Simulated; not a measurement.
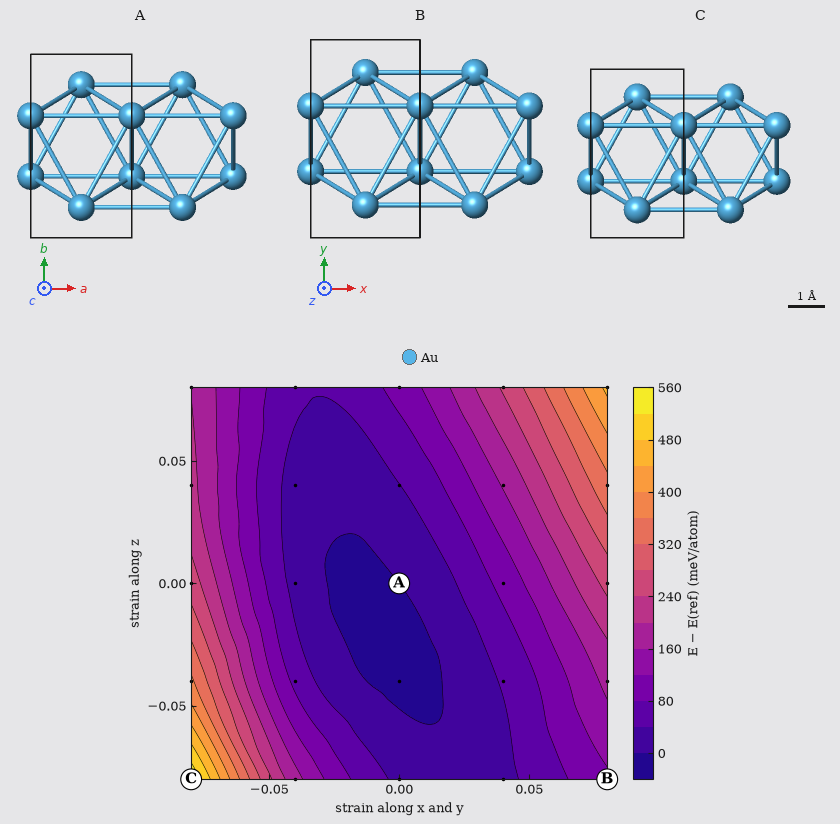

Energy scan for solid Au (Cmcm), in which the cell is strained equally along x and y and separately along z, with the atoms kept at their fractional coordinates. x, y and z are the Cartesian axes of the input. The map is interpolated between the computed points (dots). The lettered frames are marked on it. Style: ball-and-stick. Shown: the conventional cell (2 times the calculation's cell), repeated 2 × 1 × 1 with one cell outlined, along the c axis. Lengths and directions refer to the drawn axes.

Level of theory: DFT PBEsol, scalar-relativistic, plane waves, PAW. Set-up: plane-wave cutoff 420 eV; k-point mesh 20 × 20 × 10; occupations gaussian; smearing width 0.15 eV; no spin polarisation. Energies (free energies at the smearing named) are counted from the cell as listed in its source, which wasn't relaxed.

Where is the lowest point of the map, and what else does it tell?

Answer. In pairs of (strain along x and y; strain along z): the lowest computed point lies at (0.000, −0.040) (−8 meV/atom), the highest at (−0.080, −0.080) (554 meV/atom). The valley is tilted: raising the in-plane strain is made harder by raising the strain along z (cross term 0.66 of the geometric mean of the two curvatures). Over the ranges scanned the energy rises more along the first axis, the in-plane strain. The pressure runs from −20.8 GPa at (0.080, 0.080) to 69.0 GPa at (−0.080, −0.080). The frames lie at A (0.000, 0.000): 0 meV/atom, B (0.080, −0.080): 113 meV/atom, C (−0.080, −0.080): 554 meV/atom.

Cost: 25 of the runs behind this (PBEsol single point; inputs of 2 atoms) took 7.6 to 23 s of wall time each (median 10 s), on one thread of Intel Xeon 6975P-C (Granite Rapids) or virtual AMD Turin (Zen 5). Launch command: `dft run input.yaml --threads 1 --pin off --max-ram 2560MiB --backend cpu --events-out ev --progress --plain --runs-dir out`. The hosts were shared, and the program was a development build.
